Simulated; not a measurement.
The input:

```
crystal:
  lattice:
    - [-2.2428906643, 2.2428906643, 5.0808619556]
    - [2.2428906643, -2.2428906643, 5.0808619556]
    - [2.2428906643, 2.2428906643, -5.0808619556]
  atoms:
    - { symbol: Eu, position: [-0.0003294824, -0.0003294824, 0.0], spin: 7.6 }
    - { symbol: Ge, position: [0.2444443811, 0.7444443811, 0.5] }
    - { symbol: Ge, position: [0.7444443811, 0.2444443811, 0.5] }
    - { symbol: Ge, position: [0.5855000512, 0.5855000512, 0.0] }
    - { symbol: Ir, position: [0.348540669, 0.348540669, 0.0] }
basis:
  ecutwfc: 420
  ecutrho_ratio: 4
kpoints:
  mp_grid: { grid: [8, 8, 8] }
  band_path:
    path:
      - [[0.0, 0.0, 0.0], [0.0, 0.0, 0.5], [0.25, 0.25, 0.25], [0.0, 0.5, 0.0], [0.0, 0.0, 0.0], [0.5, 0.5, -0.5], [0.2987171, 0.7012829, -0.2987171]]
      - [[-0.2987171, 0.2987171, 0.2987171], [0.0, 0.0, 0.0]]
      - [[0.0, 0.0, 0.5], [-0.0974342, 0.0974342, 0.5]]
      - [[0.5, 0.5, -0.0974342], [0.5, 0.5, -0.5]]
    npoints: 14
hamiltonian:
  xc: pbe
  hubbard: { sites: [{ species: Eu, l: f, u_eff: 6.0 }] }
scf:
  occupations: { method: gaussian, width: 0.05 }
  lower_state_search: "off"
  n_extra_bands: 26
output:
  forces: true
  stress: true
  eigenvalues: true
  populations: true
  hubbard: { sites: [{ species: Eu, l: f }] }
  dos: { projected: true, de: 0.02, nscf_kmesh: { grid: [12, 12, 12] } }
  bader: true
  write_density: true
  write_potential: true
  elf: true
  volumetric_format: npy
magnetization:
  spin_polarized: true
checkpoint:
  read: start.run
  write: ck
  compress: false
  write_wavefunctions: false
  write_every: 100000
```

Launched with:
```bash
dft run input.yaml --threads 4 --pin off --max-ram 7168MiB --backend cpu --events-out ev --progress --plain --runs-dir out
```

How will the Eu f shell be filled?

Counting eigenvalues over 0.6 as filled, Eu has 7 filled f states (f⁷), 7 up and 0 down; the eigenvalues sum to 7.0.

Spin-orbit coupling is left out, which matters for Ir and Eu. Open shells can settle in several states, and this one need not be the lowest.

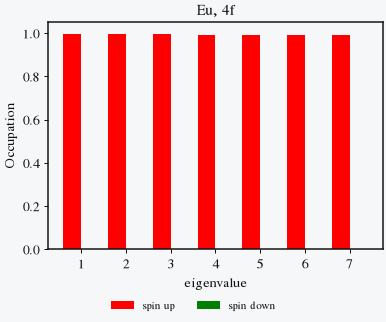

Eigenvalues of the local occupation matrix of the f shell (Löwdin-orthogonalised atomic projectors).

Time and hardware: the run behind this (5 atoms in its input, 2 SCF iterations) took 36 s of wall time on 4 threads of AMD EPYC 9R45 (Zen 5), with a peak memory of 1.9 GiB. The host was shared with other jobs. The program was a development build.
